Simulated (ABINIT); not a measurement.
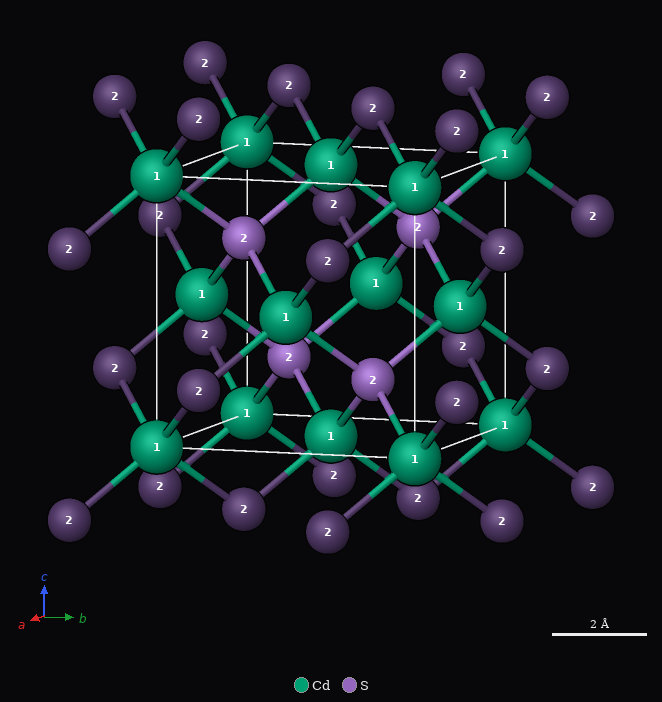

**Figure 1.** The structure (ball-and-stick view of the cell 4 times as large as that of the calculation, set on its symmetry axes, seen slightly off an axis; neighbours outside the cell are drawn fainter; atoms are numbered from 1 in the order of the input). An atom can appear more than once, as a periodic image. Near neighbours in the periodic cell (some may lie outside the picture): Cd has 4 S at 2.53 Å; S has 4 Cd at 2.53 Å.

## Single-point calculation of CdS

- system: CdS (F-43m, 2 atoms in the cell)
- method: Kohn-Sham DFT of a periodic cell, r2SCAN, unnamed-code PAW PBE default generated set, frozen core, no spin polarisation (ABINIT 10.8.3)

The structure derives from an entry of the Crystallography Open Database.

**Input file**
```
pp_dirpath "./"
pseudos "Cd.GGA_PBE-dft.xml, S.GGA_PBE-dft.xml"

acell 7.7942771716 7.7942771716 7.7942771716
rprim
     0.0000000000     0.7071067812     0.7071067812
     0.7071067812     0.0000000000     0.7071067812
     0.7071067812     0.7071067812     0.0000000000
ntypat 2
znucl 48 16
natom 2
typat 1 2
xred
     0.0000000000     0.0000000000     0.0000000000
     0.7500000000     0.7500000000     0.7500000000

ecut 18.0
pawecutdg 36.0
pawovlp 30

kptopt 1
ngkpt 8 8 8
nshiftk 1
shiftk 0.0 0.0 0.0

ixc -497498
usekden 1
pawxcdev 0

nband 17
occopt 3
tsmear 0.00183747

nstep 100
tolvrs 1.0e-7

iomode 3
prtwf 0
prteig 0
prtebands 0
enunit 1
prtden 1
prtvha 1
prtvclmb 1
prtpot 1
```

Hardware: 4 threads of Arm Neoverse V2, 24 GiB of memory available, shared host.

Launched with:
```bash
mpirun --bind-to none -np 4 abinit run.abi > log 2>&1
```

**Output**
```
.Version 10.8.3 of ABINIT
 Symmetries : space group F-4 3 m (#216); Bravais cF (face-center cubic)
================================================================================
 Values of the parameters that define the memory need of the present run
     intxc =       0    ionmov =       0      iscf =      17    lmnmax =      26
     lnmax =       8     mgfft =      30  mpssoang =       4    mqgrid =    3001
     natom =       2  nloc_mem =       2    nspden =       1   nspinor =       1
    nsppol =       1      nsym =      24    n1xccc =       1    ntypat =       2
    occopt =       3   xclevel =       2
       mpw =        1243          nfft =       27000          nkpt =          29
Pmy_natom=         1
 PAW method is used; the additional fine FFT grid is defined by:
   mgfftf=        45    nfftf =     91125
================================================================================
================================================================================

--------------------------------------------------------------------------------
------------- Echo of variables that govern the present computation ------------
--------------------------------------------------------------------------------
 -outvars: echo values of preprocessed input variables --------
            acell      7.7942771716E+00  7.7942771716E+00  7.7942771716E+00 Bohr
              amu      1.12411000E+02  3.20660000E+01
             ecut      1.80000000E+01 Hartree
           enunit           1
              ixc     -497498
         kptrlatt        8    0    0      0    8    0      0    0    8
          kptrlen      6.23542174E+01
            natom           2
            nband          17
            ngfft          30      30      30
          ngfftdg          45      45      45
             nkpt          29
            nstep         100
             nsym          24
           ntypat           2
           occopt           3
        pawecutdg      3.60000000E+01 Hartree
          pawovlp      3.0000000000E+01
         pawxcdev           0
        prtebands           0
           prteig           0
          prtkden           1
           prtpot           1
         prtvclmb           1
           prtvha           1
            prtwf           0
            rprim      0.0000000000E+00  7.0710678120E-01  7.0710678120E-01
                       7.0710678120E-01  0.0000000000E+00  7.0710678120E-01
                       7.0710678120E-01  7.0710678120E-01  0.0000000000E+00
          spgroup         216
           tolvrs      1.00000000E-07
           tsmear      1.83747000E-03 Hartree
            typat      1  2
          usekden           1
           useylm           1
           xangst      0.0000000000E+00  0.0000000000E+00  0.0000000000E+00
                       4.3747499971E+00  4.3747499971E+00  4.3747499971E+00
            xcart      0.0000000000E+00  0.0000000000E+00  0.0000000000E+00
                       8.2670793639E+00  8.2670793639E+00  8.2670793639E+00
             xred      0.0000000000E+00  0.0000000000E+00  0.0000000000E+00
                       7.5000000000E-01  7.5000000000E-01  7.5000000000E-01
            znucl       48.00000   16.00000

================================================================================

 chkinp: Checking input parameters for consistency.

================================================================================
== DATASET  1 ==================================================================

--- !DatasetInfo
iteration_state: {dtset: 1, }
dimensions: {natom: 2, nkpt: 29, mband: 17, nsppol: 1, nspinor: 1, nspden: 1, mpw: 1243, }
cutoff_energies: {ecut:  18.0, pawecutdg:  36.0, }
electrons: {nelect:   2.60000000E+01, charge:   0.00000000E+00, occopt:   3.00000000E+00, tsmear:   1.83747000E-03, }
meta: {optdriver: 0, ionmov: 0, optcell: 0, iscf: 17, paral_kgb: 0, }
...

 Real(R)+Recip(G) space primitive vectors, cartesian coordinates (Bohr,Bohr^-1):
 R(1)=  0.0000000  5.5113862  5.5113862  G(1)= -0.0907213  0.0907213  0.0907213
 R(2)=  5.5113862  0.0000000  5.5113862  G(2)=  0.0907213 -0.0907213  0.0907213
 R(3)=  5.5113862  5.5113862  0.0000000  G(3)=  0.0907213  0.0907213 -0.0907213
 Unit cell volume ucvol=  3.3482088E+02 bohr^3
 Angles (23,13,12)=  6.00000000E+01  6.00000000E+01  6.00000000E+01 degrees

 Coarse grid specifications (used for wave-functions):

 getcut: wavevector=  0.0000  0.0000  0.0000  ngfft=  30  30  30
         ecut(hartree)=     18.000   => boxcut(ratio)=   2.01756

 Fine grid specifications (used for densities):

 getcut: wavevector=  0.0000  0.0000  0.0000  ngfft=  45  45  45
         ecut(hartree)=     36.000   => boxcut(ratio)=   2.09007

--- Pseudopotential description ------------------------------------------------
- pspini: atom type   1  psp file is ./Cd.GGA_PBE-dft.xml
 Pseudopotential format is: paw10
 basis_size (lnmax)=  8 (lmn_size= 26), orbitals=   0   0   0   1   1   2   2   3
 Spheres core radius: rc_sph= 2.63805767
 Shapefunction is NUMERIC type: directly read from atomic data file
 Radius for shape functions =  2.63805767
 Compensation charge density is not taken into account in XC energy/potential

- pspini: atom type   2  psp file is ./S.GGA_PBE-dft.xml
 Pseudopotential format is: paw10
 basis_size (lnmax)=  6 (lmn_size= 18), orbitals=   0   0   1   1   2   2
 Spheres core radius: rc_sph= 2.49065903
 Shapefunction is NUMERIC type: directly read from atomic data file
 Radius for shape functions =  2.49065903
 Compensation charge density is not taken into account in XC energy/potential

   1.79606741E+03                                ecore*ucvol(ha*bohr**3)
--------------------------------------------------------------------------------

================================================================================

--- !BeginCycle
iteration_state: {dtset: 1, }
solver: {iscf: 17, nstep: 100, nline: 4, wfoptalg: 10, }
tolerances: {tolvrs: 1.00E-07, }
...

     iter   Etot(hartree)      deltaE(h)  residm     nres2
 ETOT  1  -159.31811702364    -1.593E+02 4.988E+00 6.603E+00
 ETOT  2  -159.62241752499    -3.043E-01 1.147E-02 6.965E+00
 ETOT  3  -159.61229375500     1.012E-02 3.463E-03 1.599E+00
 ETOT  4  -159.61148831527     8.054E-04 4.318E-04 3.039E-02
 ETOT  5  -159.61160140992    -1.131E-04 7.134E-04 1.292E-03
 ETOT  6  -159.61160586709    -4.457E-06 4.179E-05 3.699E-04
 ETOT  7  -159.61160739971    -1.533E-06 2.976E-04 6.699E-05
 ETOT  8  -159.61160738486     1.485E-08 1.861E-05 7.253E-06
 ETOT  9  -159.61160739047    -5.608E-09 3.673E-05 9.627E-07
 ETOT 10  -159.61160739085    -3.826E-10 1.358E-05 5.334E-08

 At SCF step   10       nres2   =  5.33E-08 < tolvrs=  1.00E-07 =>converged.

Result for kinetic energy density :

--------------------------------------------------------------------------------
 Total kinetic energy density [Ha/Bohr^3]
)     Maximum=    1.4678E+00  at reduced coord.    0.0222    0.0444    0.9111
)     Minimum=    7.4621E-04  at reduced coord.    0.2444    0.2444    0.2444
   Integrated=    2.2503E+01
--------------------------------------------------------------------------------

 Cartesian components of stress tensor (hartree/bohr^3)
  sigma(1 1)= -4.68889894E-05  sigma(3 2)=  0.00000000E+00
  sigma(2 2)= -4.68889894E-05  sigma(3 1)=  0.00000000E+00
  sigma(3 3)= -4.68889894E-05  sigma(2 1)=  0.00000000E+00

--- !ResultsGS
iteration_state: {dtset: 1, }
comment   : Summary of ground state results
lattice_vectors:
- [  0.0000000,   5.5113862,   5.5113862, ]
- [  5.5113862,   0.0000000,   5.5113862, ]
- [  5.5113862,   5.5113862,   0.0000000, ]
lattice_lengths: [   7.79428,    7.79428,    7.79428, ]
lattice_angles: [ 60.000,  60.000,  60.000, ] # degrees, (23, 13, 12)
lattice_volume:   3.3482088E+02
convergence: {deltae: -3.826E-10, res2:  5.334E-08, residm:  1.358E-05, diffor: null, }
etotal    :  -1.59611607E+02
entropy   :   0.00000000E+00
fermie    :   6.82838166E-02
cartesian_stress_tensor: # hartree/bohr^3
- [ -4.68889894E-05,   0.00000000E+00,   0.00000000E+00, ]
- [  0.00000000E+00,  -4.68889894E-05,   0.00000000E+00, ]
- [  0.00000000E+00,   0.00000000E+00,  -4.68889894E-05, ]
pressure_GPa:   1.3795E+00
xred      :
- [  0.0000E+00,   0.0000E+00,   0.0000E+00, Cd]
- [  7.5000E-01,   7.5000E-01,   7.5000E-01,  S]
cartesian_forces: # hartree/bohr
- [  1.52675134E-30,   1.52675134E-30,  -4.58025402E-30, ]
- [ -1.52675134E-30,  -1.52675134E-30,   4.58025402E-30, ]
force_length_stats: {min:   5.06366134E-30, max:   5.06366134E-30, mean:   5.06366134E-30, }
...

 Integrated electronic density in atomic spheres:
 ------------------------------------------------
 Atom  Sphere_radius  Integrated_density
    1        2.63806         18.75762055
    2        2.49066          5.40631701

================================================================================

 ----iterations are completed or convergence reached----

 Mean square residual over all n,k,spin=   31.177E-09; max=  13.582E-06
 reduced coordinates (array xred) for    2 atoms
       0.000000000000      0.000000000000      0.000000000000
       0.750000000000      0.750000000000      0.750000000000
 rms dE/dt=  2.3800E-29; max dE/dt=  3.3658E-29; dE/dt below (all hartree)
    1       0.000000000000      0.000000000000      0.000000000000
    2      -0.000000000000     -0.000000000000      0.000000000000

 cartesian coordinates (angstrom) at end:
    1      0.00000000000000     0.00000000000000     0.00000000000000
    2      4.37474999712710     4.37474999712710     4.37474999712710

 cartesian forces (hartree/bohr) at end:
    1      0.00000000000000     0.00000000000000    -0.00000000000000
    2     -0.00000000000000    -0.00000000000000     0.00000000000000
 frms,max,avg= 2.9235062E-30 4.5802540E-30   0.000E+00  0.000E+00  0.000E+00 h/b

 cartesian forces (eV/Angstrom) at end:
    1      0.00000000000000     0.00000000000000    -0.00000000000000
    2     -0.00000000000000    -0.00000000000000     0.00000000000000
 frms,max,avg= 1.5033274E-28 2.3552613E-28   0.000E+00  0.000E+00  0.000E+00 e/A
 length scales=  7.794277171600  7.794277171600  7.794277171600 bohr
              =  4.124553851874  4.124553851874  4.124553851874 angstroms
 Fermi (or HOMO) energy (eV) =   1.85810   Average Vxc (eV)=  -9.67748
 Eigenvalues (   eV  ) for nkpt=  29  k points:
 kpt#   1, nband= 17, wtk=  0.00195, kpt=  0.0000  0.0000  0.0000 (reduced coord)
-103.05856  -63.21963  -63.21963  -63.21963  -11.83917   -6.97194   -6.97194   -6.97194
  -6.46725   -6.46725    1.02290    1.02290    1.02290    2.61584    8.09146    8.09146
   8.09146
 prteigrs : prtvol=0 or 1, do not print more k-points.

--- !EnergyTerms
iteration_state     : {dtset: 1, }
comment             : Components of total free energy in Hartree
kinetic             :  2.25029211152616E+01
hartree             :  6.78298386758502E+01
xc                  : -9.56184491924080E+00
Ewald energy        : -9.94062292434348E+01
psp_core            :  5.36426337720416E+00
local_psp           : -1.52921565833744E+02
PAW spherical_terms :  6.58098874752633E+00
internal            : -1.59611628080578E+02
'-kT*entropy'       : -6.55450002434838E-11
total_energy        : -1.59611628080643E+02
total_energy_eV     : -4.34325366105225E+03
...

--- !EnergyTermsDC
iteration_state     : {dtset: 1, }
comment             : '"Double-counting" decomposition of free energy'
band_energy         : -2.49957249867561E+01
Ewald energy        : -9.94062292434348E+01
psp_core            :  5.36426337720416E+00
xc_dc               : -6.56762598145104E+01
PAW spherical_terms :  2.51023432767140E+01
internal            : -1.59611607390783E+02
'-kT*entropy'       : -6.55450002434838E-11
total_energy_dc     : -1.59611607390849E+02
total_energy_dc_eV  : -4.34325309805426E+03
...

--- !EnergyTermsWithPAWCore
iteration_state     : {dtset: 1, }
comment             : 'Components of total free energy, including PAW core contributions'
Total energy        : -5.83866748800255E+03
Total energy DC     : -5.83866746731276E+03
Total energy (eV)   : -1.58878236177889E+05
Total energy DC (eV): -1.58878235614891E+05
...

 Cartesian components of stress tensor (hartree/bohr^3)
  sigma(1 1)= -4.68889894E-05  sigma(3 2)=  0.00000000E+00
  sigma(2 2)= -4.68889894E-05  sigma(3 1)=  0.00000000E+00
  sigma(3 3)= -4.68889894E-05  sigma(2 1)=  0.00000000E+00

-Cartesian components of stress tensor (GPa)         [Pressure=  1.3795E+00 GPa]
- sigma(1 1)= -1.37952170E+00  sigma(3 2)=  0.00000000E+00
- sigma(2 2)= -1.37952170E+00  sigma(3 1)=  0.00000000E+00
- sigma(3 3)= -1.37952170E+00  sigma(2 1)=  0.00000000E+00

== END DATASET(S) ==============================================================
================================================================================

 -outvars: echo values of variables after computation  --------
            acell      7.7942771716E+00  7.7942771716E+00  7.7942771716E+00 Bohr
           etotal     -1.5961160739E+02
            fcart      1.5267513384E-30  1.5267513384E-30 -4.5802540152E-30
                      -1.5267513384E-30 -1.5267513384E-30  4.5802540152E-30
            rprim      0.0000000000E+00  7.0710678120E-01  7.0710678120E-01
                       7.0710678120E-01  0.0000000000E+00  7.0710678120E-01
                       7.0710678120E-01  7.0710678120E-01  0.0000000000E+00
           strten     -4.6888989389E-05 -4.6888989389E-05 -4.6888989389E-05
                       0.0000000000E+00  0.0000000000E+00  0.0000000000E+00
           xangst      0.0000000000E+00  0.0000000000E+00  0.0000000000E+00
                       4.3747499971E+00  4.3747499971E+00  4.3747499971E+00
             xred      0.0000000000E+00  0.0000000000E+00  0.0000000000E+00
                       7.5000000000E-01  7.5000000000E-01  7.5000000000E-01
 Calculation completed.
```

**Key numbers**

```json
{"quantity": "outcome", "value": "converged"}
{"quantity": "space group (tolerance 0.01 Å)", "value": "F-43m (216)"}
{"quantity": "electrons treated", "value": "26"}
{"quantity": "free energy", "value": "−4343.2531 eV"}
{"quantity": "Fermi energy", "value": "1.858 eV"}
{"quantity": "gap on the k-point mesh", "value": "1.59 eV"}
{"quantity": "pressure", "value": "1.38 GPa"}
{"quantity": "largest force (length of the vector)", "value": "under 0.001 eV/Å"}
{"quantity": "wall time", "value": "44 s (CPU time 2.9 min)"}
{"quantity": "peak memory", "value": "1 GiB"}
```
